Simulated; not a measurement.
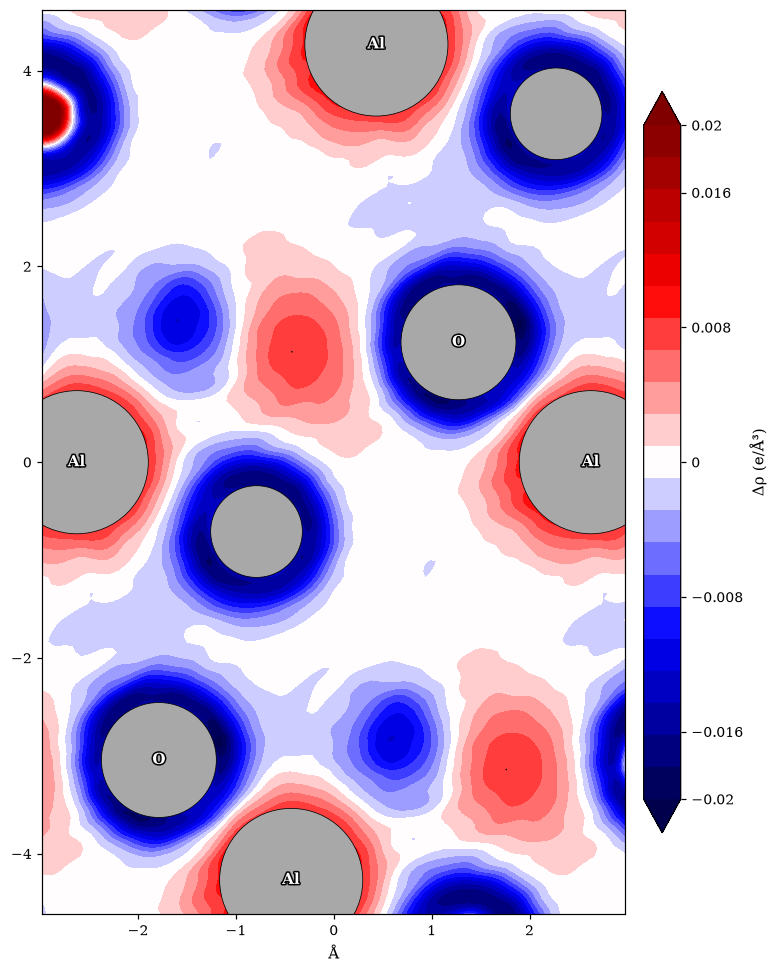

Al2O3. Difference of the valence pseudo-densities of two functionals at the same geometry, on the (001) plane of the calculation cell: BLYP less r2SCAN.

Both computed with an electronic-structure code (plane waves, PAW), on the same k-point mesh. Grey discs cover the atomic cores.

```
Al O
1.0
     2.39880    1.38495    4.46271
    -2.39880    1.38495    4.46271
     0.00000   -2.76990    4.46271
Al O
4 6
Direct
  0.69320 0.69320 0.69320
  0.30680 0.30680 0.30680
  0.50000 0.50000 0.50000
  0.00000 0.00000 0.00000
  0.10797 0.39604 0.72036
  0.27964 0.89203 0.60396
  0.60396 0.27964 0.89203
  0.39604 0.72036 0.10797
  0.72036 0.10797 0.39604
  0.89203 0.60396 0.27964
```

> Where does the change of functional move the electrons?

Against r2SCAN, BLYP gives less density around O (−0.014 e/Å³ on average at 0.7 Å from the nucleus).

Wall-clock times with 10 atoms in the input: BLYP band structure, 4.4 s; r2SCAN band structure, 12 s. They ran on 4 threads of Arm Neoverse V2. This isn't a like-for-like benchmark. The hosts were shared, and the program was a development build.
